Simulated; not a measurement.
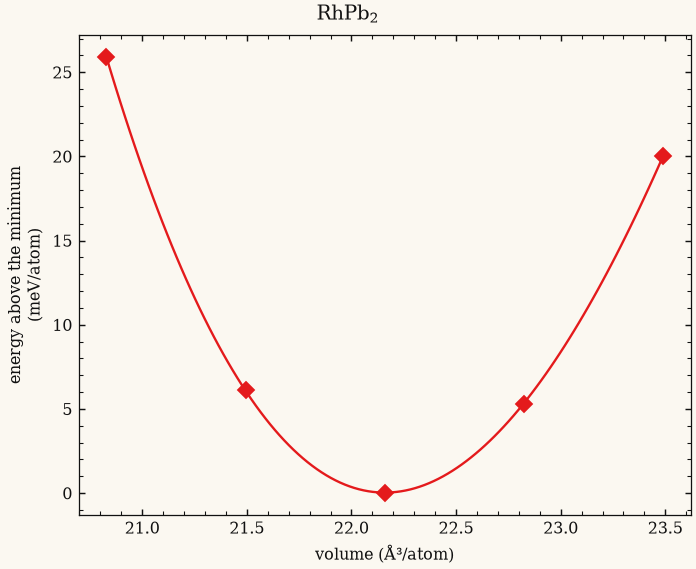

Plotted: energy above the minimum against volume for RhPb₂, space group I4/mcm (No. 140).

The given structure:
```xyz
6
Lattice="-3.3628 3.3628 2.9393 3.3628 -3.3628 2.9393 3.3628 3.3628 -2.9393" Properties=species:S:1:pos:R:3 pbc="T T T"
Rh    0.0000    0.0000    1.4696
Rh    0.0000    0.0000    4.4089
Pb    1.1148    4.4775    0.0000
Pb    2.2480    1.1148    0.0000
Pb    2.2480   -1.1148    2.9393
Pb    1.1148    2.2480    2.9393
```

Computed with an electronic-structure code: third-order Birch-Murnaghan fit to density functional energies at scaled volumes of the given relaxed cell, shape and atoms relaxed at each volume (as far as symmetry leaves them free); energies count from the fitted minimum; plane waves with PAW datasets, Γ-centred k mesh. Level: r2SCAN, no spin polarisation.

- wave cutoff: 500 eV
- k mesh: 8×8×8
- occupations: Gaussian
- smearing width: 0.1 eV

From this curve and the settings, what does the calculation give for the pressure at the same points?

The pressure falls from 6.70 GPa at volume 20.829 Å³/atom to −4.51 GPa at 23.488 Å³/atom, and changes sign near 22.17 Å³/atom.

```csv
volume (Å³/atom),pressure (GPa)
20.829,6.70
21.494,3.05
22.159,0.03
22.823,-2.46
23.488,-4.51
```

Wall-clock times with 6 atoms in the input, where recorded: r2SCAN fixed-volume relaxation (4 runs), 3.7 to 3.9 min each; r2SCAN cell relaxation, 6 min. They ran on one thread of Arm Neoverse V1. Each time covers all that its run computed. The hosts were shared, and the program was a development build.
